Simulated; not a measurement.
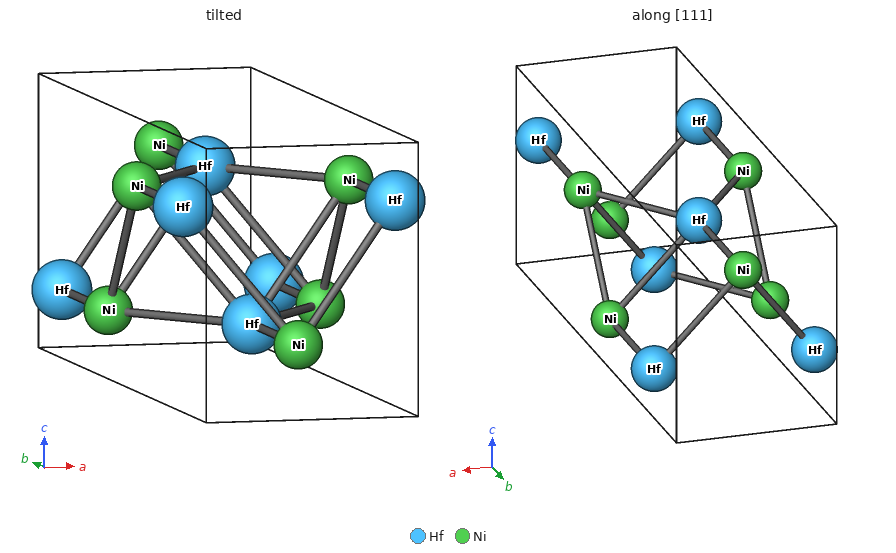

An orthographic ball-and-stick view of the structure, slightly off an axis and along [111]. The conventional unit cell is outlined; an atom on or near a face, edge or corner is repeated at each equivalent position.

State composition, symmetry and coordination.

Formula: HfNi. It takes space group Cmcm (No. 63) on a base-centred orthorhombic lattice. One cell contains 4 Hf, 4 Ni, 8 atoms in all. The coordination shell of Hf holds seven Ni. Each Ni atom is coordinated by seven Hf and two Ni. Some metal-metal contacts may not be counted. The bonds build a three-dimensional framework.

The cell started as a structure listed in the Materials Project. The cell was then strained or its atoms displaced on purpose. An electronic-structure calculation with the program was run on it.

At this level of theory the run's own cell isn't at rest (compressed, at 6 GPa), so its distances can differ from those at equilibrium, the more so the softer the solid.

The run behind this (4 atoms in its input) took 10 s on 2 threads of Arm Neoverse V2, with a peak memory of 0.53 GiB. The host was shared, so the time is rough. The program was a development build.
